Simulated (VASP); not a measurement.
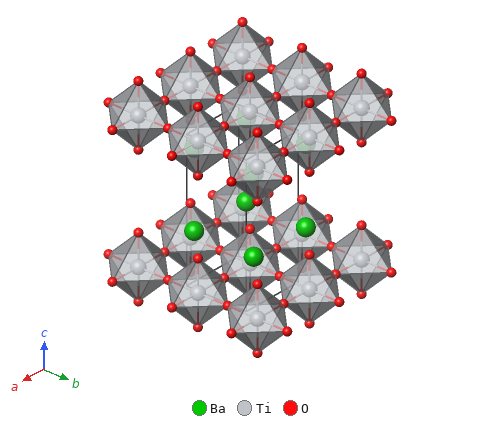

Polyhedra are drawn about Ti (bonds: O–Ti below 2.2 Å); other atoms are plain spheres.

Ba2TiO4 (space group P4/mmm, No. 123). Coordinates: a cell listed in the Materials Project, as set up for an electronic-structure calculation.

> What figure surrounds each Ti atom, and what does it share with the other drawn polyhedra?

Ti: TiO6 octahedron, sharing corners with four neighbours.

> What is the connectivity of the polyhedra: isolated, groups, chains, layers or framework?

They form layers of corner-sharing octahedra parallel to (001). Their corner atoms also have Ba as close neighbours (those links are not drawn).

> How far apart are the centres of linked polyhedra?

Centre to centre across a shared corner: 3.98 Å.

The PBE single point behind this (7 atoms in its input) took 2.6 min of wall time on one MPI rank of Intel Xeon Platinum 8259CL (Skylake/Cascade Lake). Launch command: `mpirun -np 1 vasp_std > vasp.out`. The host was shared, so the time is rough.
